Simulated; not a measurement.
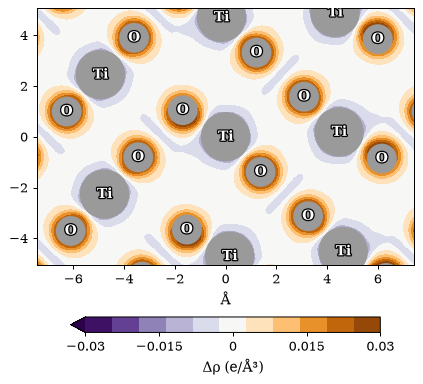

TiO2: difference of two self-consistent densities at the same geometry, ρ(r2SCAN) − ρ(PBE), on the (010) plane of the conventional cell. Grey discs cover the cores, where the PAW densities can't be compared. Cores are masked to 1.0 Å (Ti) and 0.6 Å (O).

Space group P1. This isn't the usual form at ambient conditions. The cell comes from a database of computed structures, not from a measurement.

Both runs: unnamed code, scalar-relativistic, plane waves and PAW, same cutoff, k-points and PAW files (made with PBE).

Q: What differs between the two levels of theory?

A: Against PBE, and outside the masked cores, the largest gain lies at the edge of the masked core of O, and the largest loss lies at the edge of the masked core of Ti. Bader charges are Ti +2.27 and O −1.13 e with PBE and Ti +2.36 and O −1.18 e with r2SCAN. At this volume the pressure is 4 GPa with PBE and −1 GPa with r2SCAN. The gap on the mesh is 2.26 eV with PBE and 2.61 eV with r2SCAN.

Run times: 97 s (r2SCAN) and 82 s (base cell), on 2 threads of Intel(R) Xeon(R) 6975P-C (Granite Rapids), with other jobs on the host.
